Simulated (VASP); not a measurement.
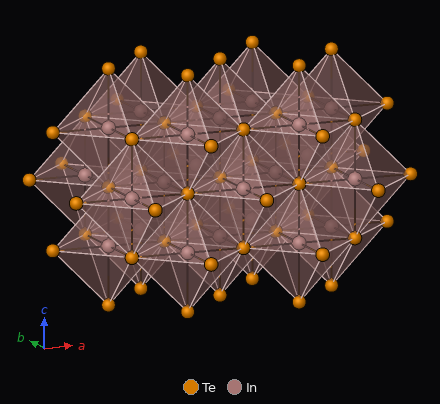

Polyhedra are drawn about In (bonds: In–Te below 3.5 Å); other atoms are plain spheres.

InTe (space group Fm-3m, No. 225): coordinates from a relaxation with VASP, VASP Kohn-Sham DFT of a periodic cell, HSE06, VASP PAW PBE potentials, recommended.

What figure surrounds each In atom, and what does it share with the other drawn polyhedra?

In: InTe6 octahedron, sharing corners with six neighbours and edges with twelve neighbours.

What is the connectivity of the polyhedra: isolated, groups, chains, layers or framework?

They form a three-dimensional framework of corner- and edge-sharing octahedra.

Run time: the HSE06 cell relaxation behind this (2 atoms in its input) took 20 min of wall time on one MPI rank of AMD EPYC 7R43 (Zen 3). The command was `mpirun -np 1 vasp_std > vasp.out`. The host was shared with other jobs.
